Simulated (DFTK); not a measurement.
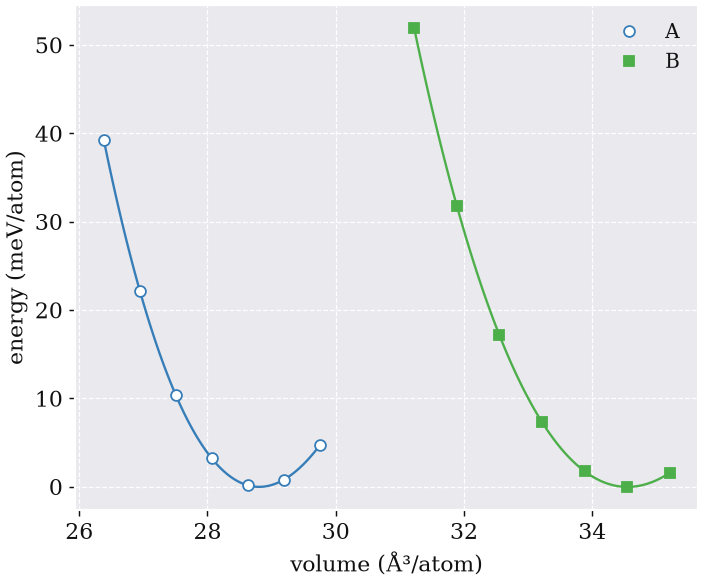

The figure compares two calculations of the energy against volume, each curve from its own zero. The first is for HgTe, space group F-43m (No. 216).

The cell holds 2 atoms.

Computed with DFTK 0.8.2: plane-wave DFT, no spin polarisation; energies at scaled volumes of the given cell, shape and fractions fixed, counted from the fit's minimum, third-order Birch-Murnaghan fit. Level: PBEsol.

- k mesh: 7×7×7
- occupations: Fermi–Dirac
- smearing width: 0.05 eV
- potentials: dojo.nc.sr.pbesol.v0_4_1.standard
- wave cutoff: 1088 eV

In the second, Te is replaced by Se on all its sites, which gives HgSe in the same structure. The second calculation uses wave cutoff 1170.0896 eV and k mesh 8×8×8.

Which of A and B is the second calculation, and what did the change do?

A. The equilibrium volume falls from 34.55 to 28.80 Å³/atom (−17 %) and the bulk modulus rises from 42.2 to 51.8 GPa (+23 %).

For both, limits of the calculation: spin-orbit coupling left out, heavy elements.

V0 and the bulk modulus come from third-order Birch–Murnaghan fits.

Time and hardware: of two timed runs behind this (PBEsol equation of state; inputs of 2 atoms), the shorter took 35 min of wall time and the longer 50 min, on one thread of AMD EPYC 7R43 (Zen 3) or Intel Xeon Platinum 8259CL (Skylake/Cascade Lake). Launch command: `julia --threads=1 run.jl`. The hosts were shared with other jobs, which can slow a run.
